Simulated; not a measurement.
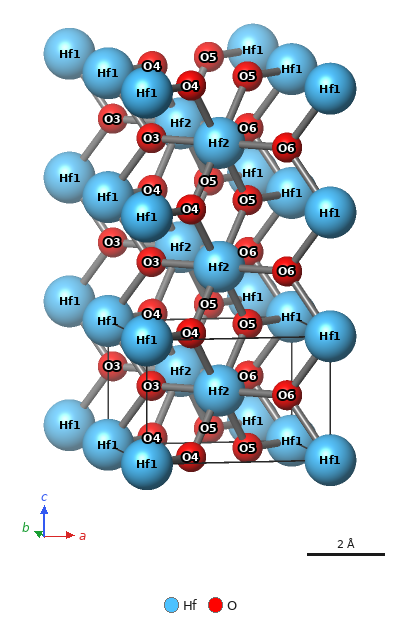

Fig. 1: The input geometry (ball-and-stick view of the cell of the calculation, repeated 1 × 2 × 3, seen slightly off an axis; atoms are numbered from 1 in the order of the input). An atom can appear more than once, as a periodic image.

**Geometry relaxation of HfO₂ (part 1 of 2)**

The run: geometry relaxation of HfO₂ (P4₂/mnm, 6 atoms in the cell). Method and program: DFT PBE, scalar-relativistic, plane waves, PAW, no spin polarisation.

The structure comes from a database or a generator, so it may or may not be a known phase. Figures and captions count atoms from 1; the log counts them from 0 in places.

## What the program printed
```
Engine: dft, x86_64-unknown-linux-gnu
Pseudopotentials: kind: paw
Pseudopotential: Hf, paw, valence charge 26, recommended cutoff 420 eV (normal), Hf.paw
Pseudopotential: O, paw, valence charge 6, recommended cutoff 420 eV (normal), O.paw
Functional definition: PBE
  parameter kappa = 0.804
  parameter beta = 0.06672455060314922
  exchange = pbe_x(kappa = kappa, mu = beta*pi^2/3)
  correlation = pbe_c(beta = beta)
Crystal: 6 atoms, lattice volume = 77.010 Å³
Basis set: ecut = 420 eV, 1503 PW (Γ), exchange–correlation on 72×72×48 points (8 copies of the dense FFT grid, shifted against one another)
Bands: 46, of which v1, the nominal top of the filled ones, is band 38 counted from 1 (37 counted from 0)
Symmetry: 16 space group operations
Space group: P42/mnm (ITA 136), of the structure as read, at distance tolerance 4.3e-5 Å
k-points: 50 of 288
Non-local potential: Hf, projectors of the file, l = 0: 3, l = 1: 2, l = 2: 2, l = 3: 3
Non-local potential: O, projectors of the file, l = 0: 2, l = 1: 2, l = 2: 1
PAW form: soft (Blöchl's): semilocal exchange-correlation on the pseudo side does not see the compensation charge
PAW one-centre angular grid: Hf, 590 points (default); XC on 64 Gauss nodes
PAW one-centre angular grid: O, 110 points (default); XC on 64 Gauss nodes
Initial density: superposition of atomic densities (neutral atoms: chi_scale 0, normalization atom), corrected by the library's trained network
Initial wavefunctions: pseudopotential atomic-orbital guess
Functional: x = pbe(κ = 0.804, μ = 0.2195149727645171), c = pbe(β = 0.06672455060314922)
SCF iter   1: F=—  HF=-33723.205857 eV  |F-HF|=—  |Δ(HF+E_count)|=         —  Δρ=2.96e-3  dr2=5.64e-3  ethr=1.77e-3  ⟨swp⟩=5.7  Hψ=7340  notcnv=0
preconditioner: auto → Resta (q_TF=auto, 2.722 Å⁻¹)  ε∞=5.0  [insulator: Δε(μ)=3.934 eV  Ē_g=17.866 eV  σ=0.020 eV  W_gap=1.00  n_scr=30 (ndim 8)  ℏωp=35.9 eV  f_vac=0.094  D(μ)=0.00/eV (n_scr^D=0)  ε∞_Penn≈5.0]
SCF iter   2: F=—  HF=-33723.206110 eV  |F-HF|=—  |Δ(HF+E_count)|=   2.53e-4  Δρ=1.50e-3  dr2=1.25e-3  ethr=7.42e-6  ⟨swp⟩=2.0  Hψ=4515  notcnv=0  defer=86
SCF iter   3: F=—  HF=-33723.206259 eV  |F-HF|=—  |Δ(HF+E_count)|=   1.48e-4  Δρ=6.52e-4  dr2=3.38e-4  ethr=1.65e-6  ⟨swp⟩=2.0  Hψ=2797  notcnv=0  defer=86
SCF iter   4: F=—  HF=-33723.206310 eV  |F-HF|=—  |Δ(HF+E_count)|=   5.10e-5  Δρ=1.45e-4  dr2=1.29e-5  ethr=4.45e-7  ⟨swp⟩=2.0  Hψ=3930  notcnv=0  defer=86
SCF iter   5: F=—  HF=-33723.206209 eV  |F-HF|=—  |Δ(HF+E_count)|=   1.00e-4  Δρ=7.81e-5  dr2=3.29e-6  ethr=1.70e-8  ⟨swp⟩=2.0  Hψ=3910  notcnv=0  defer=86
SCF iter   6: F=—  HF=-33723.206210 eV  |F-HF|=—  |Δ(HF+E_count)|=   9.30e-7  Δρ=3.10e-5  dr2=6.69e-7  ethr=4.32e-9  ⟨swp⟩=2.1  Hψ=3503  notcnv=0  defer=86
SCF iter   7: F=-33723.206210 eV  HF=-33723.206210 eV  |F-HF|=1.58e-8  |Δ(HF+E_count)|=   4.29e-7  Δρ=6.78e-6  dr2=4.07e-8  ethr=1.32e-10  ⟨swp⟩=11.0  Hψ=17036  notcnv=0
SCF 1 converged in 7 iterations: F = -33723.206210 eV  dr2 = 4.07e-8
  greatest PAW one-centre occupation: 0.999 electrons in one spin orbital (limit 2), on the Hf atom at site 1 (counted from 0), in its partial waves of l = 0
relax step   1: F+E_penalty+E_count = -33723.20621049 eV  Δ(F+E_penalty+E_count) = +0.000e0 eV  max|allowed force component| = 6.628e-3 eV/Å  Δτ_max = 0.0000 Å  P = +0.250 GPa  Ω = 77.010 Å³  (7 SCF iters, dr2 threshold 1.00e-7 eV, accepted)
Crystal: 6 atoms, lattice volume = 77.134 Å³
Initial density: handed on by an earlier stage of this run
Initial wavefunctions: those handed on with the density
iter 1 solved again at ethr=7.44e-8 eV; its pass at ethr=3.10e-3 eV (dr2=5.65e-5 eV) is discarded
SCF iter   1: F=—  HF=-33723.205887 eV  |F-HF|=—  |Δ(HF+E_count)|=         —  Δρ=2.76e-4  dr2=4.52e-5  ethr=7.44e-8  ⟨swp⟩=2.6  Hψ=10395  notcnv=0
preconditioner: auto → Resta (q_TF=auto, 2.722 Å⁻¹)  ε∞=5.0  [insulator: Δε(μ)=3.895 eV  Ē_g=17.858 eV  σ=0.020 eV  W_gap=1.00  n_scr=30 (ndim 8)  ℏωp=35.9 eV  f_vac=0.097  D(μ)=0.00/eV (n_scr^D=0)  ε∞_Penn≈5.0]
SCF iter   2: F=—  HF=-33723.205777 eV  |F-HF|=—  |Δ(HF+E_count)|=   1.11e-4  Δρ=1.28e-4  dr2=1.24e-5  ethr=5.95e-8  ⟨swp⟩=2.0  Hψ=3411  notcnv=0
SCF iter   3: F=—  HF=-33723.205774 eV  |F-HF|=—  |Δ(HF+E_count)|=   2.21e-6  Δρ=5.80e-5  dr2=3.08e-6  ethr=1.63e-8  ⟨swp⟩=2.1  Hψ=2759  notcnv=0
SCF iter   4: F=-33723.205774 eV  HF=-33723.205774 eV  |F-HF|=1.06e-7  |Δ(HF+E_count)|=   3.62e-7  Δρ=1.59e-5  dr2=2.16e-7  ethr=3.82e-10  ⟨swp⟩=6.9  Hψ=16485  notcnv=0
SCF 2 converged in 4 iterations: F = -33723.205774 eV  dr2 = 2.16e-7
  greatest PAW one-centre occupation: 0.999 electrons in one spin orbital (limit 2), on the Hf atom at site 0 (counted from 0), in its partial waves of l = 0
relax step   2: F+E_penalty+E_count = -33723.20577418 eV  Δ(F+E_penalty+E_count) = +4.363e-4 eV  max|allowed force component| = 1.136e-2 eV/Å  Δτ_max = 0.0005 Å  P = -0.055 GPa  Ω = 77.134 Å³  energy of the carried Pulay correction = -5.396e-4 eV  (4 SCF iters, dr2 threshold 2.90e-7 eV, accepted)
Crystal: 6 atoms, lattice volume = 77.120 Å³
iter 1 solved again at ethr=3.58e-9 eV; its pass at ethr=3.10e-3 eV (dr2=2.72e-6 eV) is discarded
SCF iter   1: F=—  HF=-33723.205972 eV  |F-HF|=—  |Δ(HF+E_count)|=         —  Δρ=9.00e-5  dr2=2.25e-6  ethr=3.58e-9  ⟨swp⟩=3.0  Hψ=10613  notcnv=0
preconditioner: auto → Resta (q_TF=auto, 2.722 Å⁻¹)  ε∞=5.0  [insulator: Δε(μ)=3.901 eV  Ē_g=17.859 eV  σ=0.020 eV  W_gap=1.00  n_scr=30 (ndim 8)  ℏωp=35.9 eV  f_vac=0.097  D(μ)=0.00/eV (n_scr^D=0)  ε∞_Penn≈5.0]
SCF iter   2: F=—  HF=-33723.205872 eV  |F-HF|=—  |Δ(HF+E_count)|=   1.00e-4  Δρ=4.61e-5  dr2=6.37e-7  ethr=2.96e-9  ⟨swp⟩=2.0  Hψ=3061  notcnv=0
SCF iter   3: F=—  HF=-33723.205872 eV  |F-HF|=—  |Δ(HF+E_count)|=   1.61e-7  Δρ=1.67e-5  dr2=1.51e-7  ethr=8.38e-10  ⟨swp⟩=2.0  Hψ=3575  notcnv=0
SCF iter   4: F=-33723.205872 eV  HF=-33723.205872 eV  |F-HF|=9.90e-10  |Δ(HF+E_count)|=   3.07e-9  Δρ=3.15e-6  dr2=8.38e-9  ethr=2.17e-11  ⟨swp⟩=6.0  Hψ=15005  notcnv=0
SCF 3 converged in 4 iterations: F = -33723.205872 eV  dr2 = 8.38e-9
relax step   3: F+E_penalty+E_count = -33723.20587209 eV  Δ(F+E_penalty+E_count) = -9.790e-5 eV  max|allowed force component| = 3.548e-3 eV/Å  Δτ_max = 0.0006 Å  P = -0.020 GPa  Ω = 77.120 Å³  energy of the carried Pulay correction = -4.756e-4 eV  (4 SCF iters, dr2 threshold 1.65e-8 eV, accepted)
Crystal: 6 atoms, lattice volume = 77.115 Å³
iter 1 solved again at ethr=7.59e-10 eV; its pass at ethr=3.10e-3 eV (dr2=5.77e-7 eV) is discarded
SCF iter   1: F=—  HF=-33723.205996 eV  |F-HF|=—  |Δ(HF+E_count)|=         —  Δρ=2.55e-5  dr2=5.90e-7  ethr=7.59e-10  ⟨swp⟩=2.0  Hψ=9895  notcnv=0
preconditioner: auto → Resta (q_TF=auto, 2.722 Å⁻¹)  ε∞=5.0  [insulator: Δε(μ)=3.902 eV  Ē_g=17.860 eV  σ=0.020 eV  W_gap=1.00  n_scr=30 (ndim 8)  ℏωp=35.9 eV  f_vac=0.097  D(μ)=0.00/eV (n_scr^D=0)  ε∞_Penn≈5.0]
SCF iter   2: F=—  HF=-33723.205895 eV  |F-HF|=—  |Δ(HF+E_count)|=   1.01e-4  Δρ=1.40e-5  dr2=2.03e-7  ethr=7.59e-10  ⟨swp⟩=2.1  Hψ=2939  notcnv=0
SCF iter   3: F=—  HF=-33723.205895 eV  |F-HF|=—  |Δ(HF+E_count)|=   6.61e-8  Δρ=6.24e-6  dr2=2.58e-8  ethr=2.67e-10  ⟨swp⟩=2.7  Hψ=4048  notcnv=0
SCF iter   4: F=-33723.205895 eV  HF=-33723.205895 eV  |F-HF|=2.91e-10  |Δ(HF+E_count)|=   9.87e-9  Δρ=1.54e-6  dr2=1.88e-9  ethr=8.70e-12  ⟨swp⟩=7.1  Hψ=13583  notcnv=0
SCF 4 converged in 4 iterations: F = -33723.205895 eV  dr2 = 1.88e-9
relax step   4: F+E_penalty+E_count = -33723.20589498 eV  Δ(F+E_penalty+E_count) = -2.289e-5 eV  max|allowed force component| = 7.696e-4 eV/Å  Δτ_max = 0.0002 Å  P = +0.001 GPa  Ω = 77.115 Å³  energy of the carried Pulay correction = -4.555e-4 eV  (4 SCF iters, dr2 threshold 6.61e-9 eV, accepted)
Initial wavefunctions: pseudopotential atomic-orbital guess (no wavefunctions were taken with the density)
iter 1 solved again at ethr=1.59e-7 eV; its pass at ethr=3.10e-3 eV (dr2=1.21e-4 eV) is discarded
SCF iter   1: F=—  HF=-33723.206470 eV  |F-HF|=—  |Δ(HF+E_count)|=         —  Δρ=1.43e-5  dr2=2.57e-8  ethr=1.59e-7  ⟨swp⟩=3.1  Hψ=13770  notcnv=0
eigensolver tolerance schedule: the retry pair's looser diagonalisation over-reported the residual by 4688.12 of it (diagonalisation noise at 0.32 of the residual, at the tolerance the schedule requests for it); recorded, not acted on — ethr = c·dr2/N_el stays at c = 1.0e-1
SCF iter   2: F=—  HF=-33723.206367 eV  |F-HF|=—  |Δ(HF+E_count)|=   1.03e-4  Δρ=7.04e-6  dr2=9.32e-9  ethr=3.38e-11  ⟨swp⟩=3.3  Hψ=5686  notcnv=0
SCF iter   3: F=—  HF=-33723.206367 eV  |F-HF|=—  |Δ(HF+E_count)|=   1.01e-8  Δρ=3.55e-6  dr2=1.58e-9  ethr=1.23e-11  ⟨swp⟩=2.0  Hψ=3442  notcnv=0
SCF iter   4: F=—  HF=-33723.206367 eV  |F-HF|=—  |Δ(HF+E_count)|=   4.15e-9  Δρ=3.39e-7  dr2=1.12e-10  ethr=2.08e-12  ⟨swp⟩=2.0  Hψ=3800  notcnv=0
SCF iter   5: F=-33723.206367 eV  HF=-33723.206367 eV  |F-HF|=2.91e-11  |Δ(HF+E_count)|=  1.46e-11  Δρ=2.08e-7  dr2=4.68e-11  ethr=1.00e-12  ⟨swp⟩=6.0  Hψ=11148  notcnv=0
SCF 5 converged in 5 iterations: F = -33723.206367 eV  dr2 = 4.68e-11
relax step   5: F+E_penalty+E_count = -33723.20636676 eV  Δ(F+E_penalty+E_count) = -4.718e-4 eV  max|allowed force component| = 7.957e-4 eV/Å  Δτ_max = 0.0000 Å  P = +0.011 GPa  Ω = 77.115 Å³  stress off target by 1.96e-2 GPa  SCF on the basis re-selected at this cell (its energy is not comparable with the rows above)  (5 SCF iters)
```

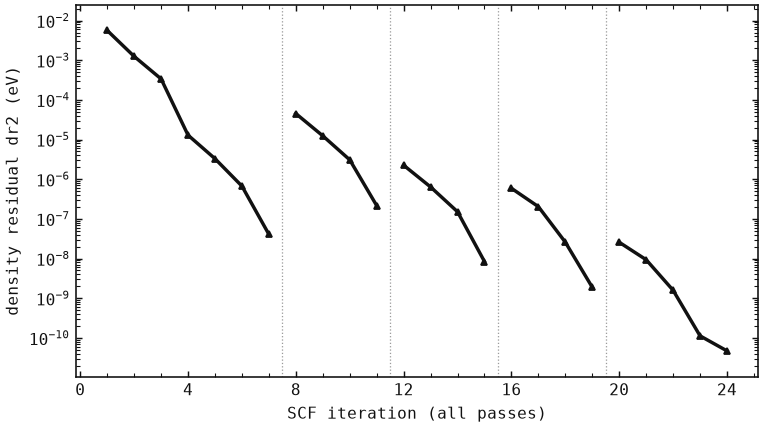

Fig. 2: Convergence of the self-consistent field: density residual dr2 against the SCF iteration. The dotted lines part the SCF passes of the relaxation: geometry steps, rejected trials and re-solves on a re-selected basis. The 5 passes take 4 to 7 iterations each, 24 in all.

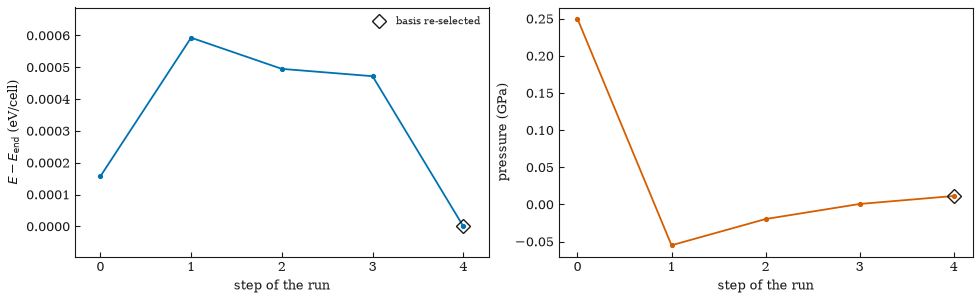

Fig. 3: Progress of the relaxation, step by step (the first geometry is step 0 here and step 1 in the log). The energy rises by 0.3 meV per cell of the calculation in 3 geometry steps. The largest force component goes from 0.0066 to 0.0008 eV/Å. Pressure: 0.25 GPa at the start and 0.01 GPa at the end. The atoms keep their places relative to the cell (all moves are under 0.005 Å). Cell: a = b 4.876 → 4.880 Å (+0.1 %), c 3.239 → 3.238 Å (0.0 %). Volume +0.1 %. The space group stays P4_2/mnm (No. 136). A last SCF at the same geometry on a re-selected plane-wave basis shifts the energy by −0.5 meV per cell of the calculation. (Atoms are counted from 1 in the order of the input.)

```
basis re-selected at this cell: Δ(F+E_penalty+E_count) = -4.718e-4 eV, ΔP = +0.011 GPa vs the last step (what re-selecting the basis moved, of the pressure what is left beyond the Pulay correction that the steps carried, after the strain that the cell walked since its last selection, with what the two solves' SCF thresholds leave and, on support functions, any second-order correction that the steps lacked; it is no measure of the basis error at this ecutwfc). This SCF's stress stands 1.96e-2 GPa from its target on what of the cell is left free (relax.cell.stress_tol is 5.00e-2 GPa) and its largest allowed force component is 7.96e-4 eV/Å (relax.f_tol is 1.00e-2 eV/Å): within both
SCF converged after 5 iterations
Free energy (F): -33723.206367 eV
Harris-Foulkes:  -33723.206367 eV  (|F-HF|=2.91e-11)
Internal energy: -33723.206367 eV  (E = F + TS)
E sigma→0 (E₀):  -33723.206367 eV
Fermi energy:    13.988648 eV
--- Per-component energies (eV) ---
  E_band       = -157.624581
  E_kinetic    = 1539.200514
  E_local      = -13152.268509  (includes V_loc(G=0)·N_el)
  E_nonlocal   = -2293.917059
  E_hartree    = 5974.825733
  E_xc         = -893.857060
  E_vxc        = -907.084148  (∫ρ·V_xc dr)
  E_paw        = -14486.846770  (= ΣΔE_a)
  E_vpaw       = 2706.783330  (= ΣTr[D̂ρ^β])
  E_aug_tail   = 0.009949  (compensation charges beyond the density's cutoff)
  E_ewald      = -10410.353166
  E_smearing   = -0.000000  (= −TS)
  E_closure    = 0.000000  (closes the sum)
  Σ components = -33723.206367   (vs F -33723.206367, Δ=0.00e0)
```

Time and hardware: the PBE cell relaxation behind this (6 atoms in its input) needed 2.8 min of wall time on one thread of Intel Xeon at 2.5 GHz (Skylake/Cascade Lake), with a peak memory of 0.46 GiB. Command: `dft run input.yaml --threads 1 --pin off --max-ram 2560MiB --backend cpu --events-out ev --progress --plain --runs-dir out`. The host was shared, and the program was a development build.
